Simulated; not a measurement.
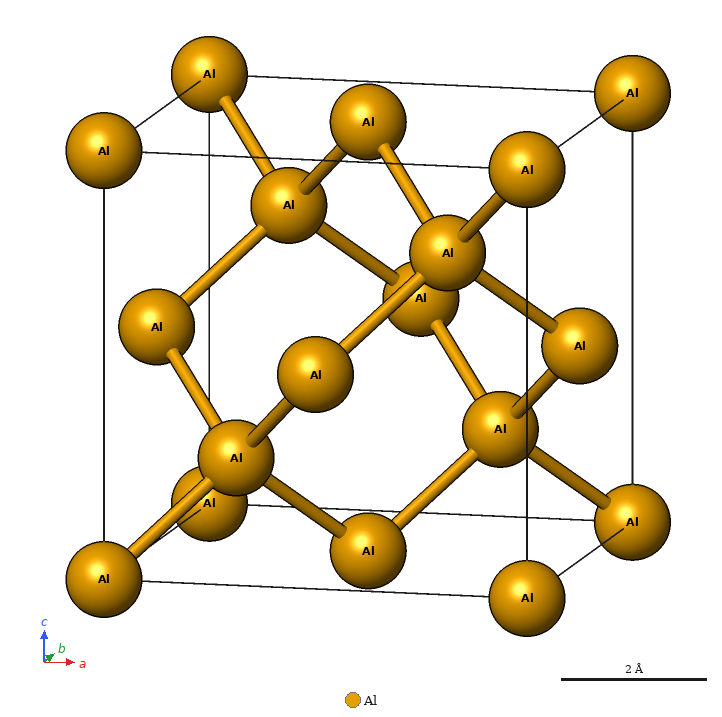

Structure drawing (ball-and-stick), viewed slightly off an axis. The box is the conventional unit cell; atoms on or close to its faces, edges and corners are drawn wherever they repeat.

Edges and angles: a = 6.05 Å, b = 6.05 Å, c = 6.05 Å, α = 90.00°, β = 90.00°, γ = 90.00°.

**What is the number of atoms per cell?**

8 (aluminium), counting shared atoms by their share.

**Which of the Bravais lattices applies?**

Face-centred cubic.

**Space group?**

Fd-3m (No. 227), with Al on 8a.

**Which prototype does it follow?**

Diamond.

Starting structure: a structure listed in the Materials Project, with elements exchanged, so it need not be a known form of the compound. Cell shown after relaxation with the program, DFT PBE, scalar-relativistic, plane waves, PAW.

Timing: the PBE cell relaxation behind this (2 atoms in its input) needed 8.4 s (wall time) on one thread of Intel Xeon Platinum 8259CL (Skylake/Cascade Lake), with a peak memory of 0.39 GiB. The host was shared with other jobs. The program was a development build.
